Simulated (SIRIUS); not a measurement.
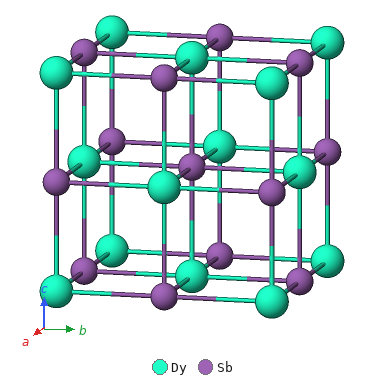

System: DySb, space group Fm-3m (No. 225). The picture shows the conventional cell.

Starting cell:
```cif
data_structure
_symmetry_space_group_name_H-M 'P 1'
_symmetry_Int_Tables_number 1
_cell_length_a 4.3508
_cell_length_b 4.3508
_cell_length_c 4.3508
_cell_angle_alpha 60.000
_cell_angle_beta 60.000
_cell_angle_gamma 60.000
_cell_volume 58.24
loop_
_atom_site_label
_atom_site_type_symbol
_atom_site_fract_x
_atom_site_fract_y
_atom_site_fract_z
_atom_site_occupancy
Dy1 Dy 0.00000 0.00000 0.00000 1
Sb1 Sb 0.50000 0.50000 0.50000 1
```

Computed with SIRIUS 7.12.0: all-electron LAPW DFT, collinear spins; energies at scaled volumes of the given cell, shape and fractions fixed, counted from the fit's minimum, third-order Birch-Murnaghan fit. Level: PBEsol, collinear spin.

```tsv
setting	value
k mesh	8×8×8
occupations	Fermi–Dirac
smearing width	0.05 eV
potentials	all electron FP LAPW
program settings	basis apw+lo standard, gk cutoff 3.51 1/bohr, pw cutoff 20 1/bohr
```

Predict the energy against volume. The volume takes the values 27.37, 27.95, 28.54, 29.12, 29.70, 30.28, 30.87 Å³/atom.

A third-order Birch–Murnaghan fit gives V0 = 28.88 Å³/atom, B0 = 50.6 GPa and B′ = 4.4. The energy is 13.75 meV/atom at volume 27.37 Å³/atom and 19.10 meV/atom at 30.87 Å³/atom; the lowest computed point is at volume 29.12 Å³/atom (0.24 meV/atom), and no other minimum shows.

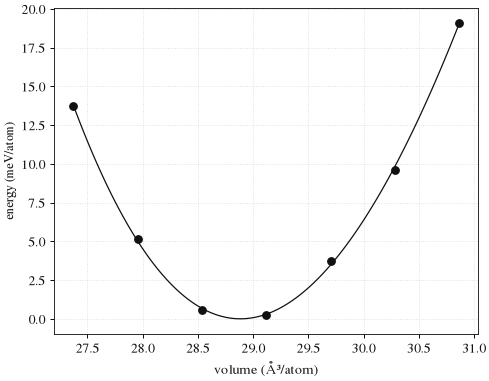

Caveats: may lie on a higher state.

Time and hardware: the PBEsol equation of state behind this (2 atoms in its input) needed 35 min on one thread of Arm Neoverse V2. The host was shared, so the time is rough.
